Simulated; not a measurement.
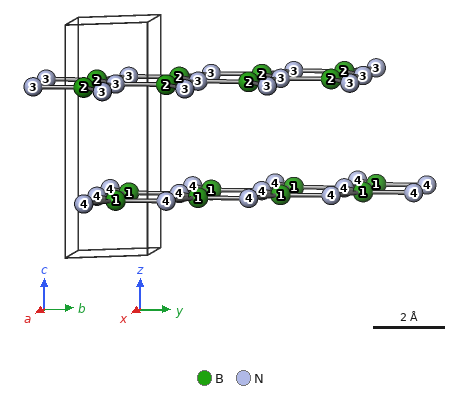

Crystalline BN (P6_3/mmc): N3 (one in each cell of 4 atoms) is moved over the plane of the Cartesian directions y and z, all else fixed. The picture shows the reference cell. A ball-and-stick model of the cell of the calculation, repeated 2 × 4 × 1 with one cell outlined, seen nearly along the normal of the scanned plane.

Level of theory: DFT PBE+D3(BJ), scalar-relativistic, plane waves, PAW. Set-up: plane-wave cutoff 420 eV; k-point mesh 12 × 12 × 4; occupations gaussian; smearing width 0.05 eV; no spin polarisation. Energies (free energies at the smearing named) are counted from the relaxed crystal.

```
CELL_PARAMETERS angstrom
2.50644 0.00000 0.00000
-1.25322 2.17064 0.00000
0.00000 0.00000 6.61685
ATOMIC_POSITIONS crystal
B 0.33333 0.66667 0.25000
B 0.66667 0.33333 0.75000
N 0.33333 0.66667 0.75000
N 0.66667 0.33333 0.25000
```

### Give the energy at each point on a grid with rows −0.60, −0.30, 0.00, 0.30, 0.60 and columns −0.60, −0.30, 0.00, 0.30, 0.60 (displacement along y (Å); displacement along z (Å)).

Rows: displacement along y (Å); columns: displacement along z (Å); values in eV/cell.

```tsv
	−0.60	−0.30	0.00	0.30	0.60
−0.60	3.71	2.87	2.75	2.87	3.71
−0.30	3.06	1.66	1.27	1.66	3.06
0.00	2.52	0.62	0.00	0.62	2.52
0.30	3.62	2.76	2.65	2.76	3.62
0.60	9.24	15.59	19.77	15.59	9.24
```

In pairs of (displacement along y (Å); displacement along z (Å)): the lowest computed point lies at (0.00, 0.00) (0.00 eV/cell), the highest at (0.60, 0.00) (19.77 eV/cell). The band gap on the mesh, 4.27 eV in the reference, closes at 3 of the 15 computed points.

Time and hardware: 15 of the runs behind this (PBE+D3(BJ) single point; inputs of 4 atoms) took 4.1 to 14 s of wall time each (median 8.9 s), on 2 threads of Intel Xeon at 2.5 GHz (Skylake/Cascade Lake). Launch command: `dft run input.yaml --threads 2 --pin off --max-ram 5120MiB --backend cpu --events-out ev --progress --plain --runs-dir out`. The hosts were shared, so the times are rough. The program was a development build.
